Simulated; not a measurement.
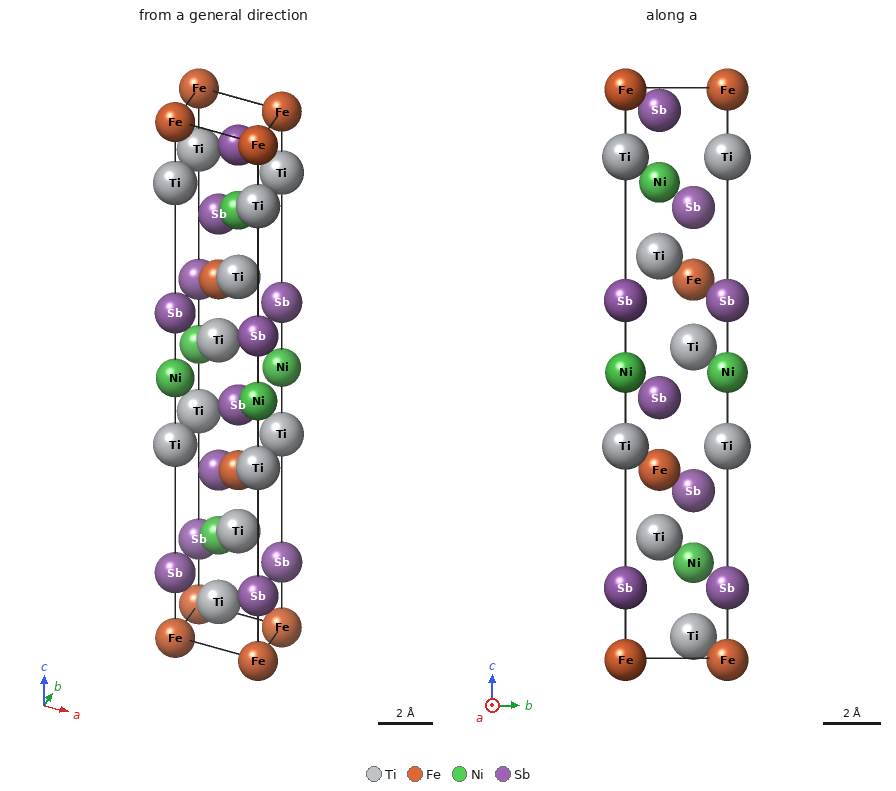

We look at a spheres-only model of the crystal from a general direction and along the a axis. Atoms at the boundary of the conventional unit cell (the box) are drawn once for each face, edge or corner they touch.

### What is the chemical formula?

Ti₂FeNiSb₂. The cell holds 6 Ti, 3 Fe, 3 Ni, 6 Sb, counting shared atoms by their share.

### Which of the Bravais lattices applies?

Rhombohedral (trigonal R) lattice; the crystal system is trigonal.

### State the space group and its number.

R3m (No. 160).

The starting point was a structure listed in the Materials Project. Earlier steps of the study, as a rule a relaxation of our own, may have changed the cell and positions, so they can lie some per cent off the listed ones. The program was used for an electronic-structure calculation on it.

The run behind this (6 atoms in its input) took 1.9 min (wall time) on 4 threads of Arm Neoverse V1, with a peak memory of 2 GiB. The host was shared, and the program was a development build.
